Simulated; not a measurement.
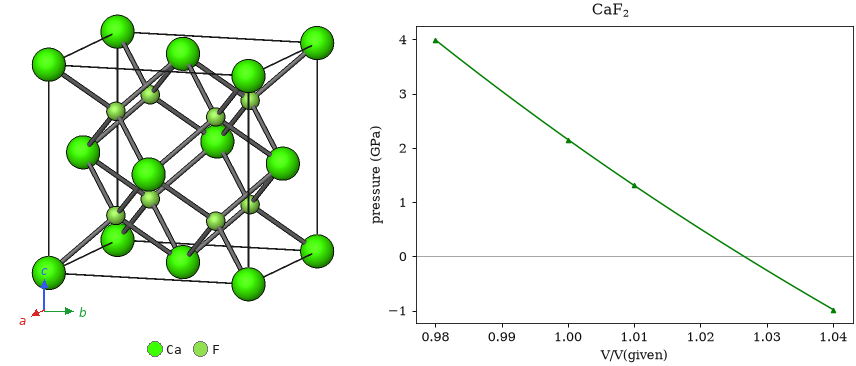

The picture above shows the pressure against V/V(given) for CaF₂, space group Fm-3m (No. 225). The conventional cell is drawn beside the plot.

Cell as given: a = 3.863 Å, b = 3.863 Å, c = 3.863 Å, α = 60.00°, β = 60.00°, γ = 60.00°; 3 atoms.

Computed with an electronic-structure code: periodic Kohn-Sham DFT of a crystal at fixed atoms, scaled to the stated factor times the given cell; pressure positive in compression. Level: PBE.

- method: all-electron PAW
- relativity: scalar
- k mesh: 8×8×8
- occupations: Fermi–Dirac
- smearing width: 0.02 eV
- nucleus: Gaussian

V(given) is 13.58 Å³/atom.

Give the values behind the plot as a table.

| V/V(given) | pressure (GPa) |
| --- | --- |
| 0.98 | 3.992 |
| 1.00 | 2.154 |
| 1.01 | 1.307 |
| 1.04 | −0.981 |

Run times: 4 timed runs behind this (inputs of 3 atoms) took 3.3 to 7.2 s of wall time each, on one thread of Arm Neoverse V2 or Intel Xeon Platinum 8488C (Sapphire Rapids). The hosts were shared, and the program was a development build.
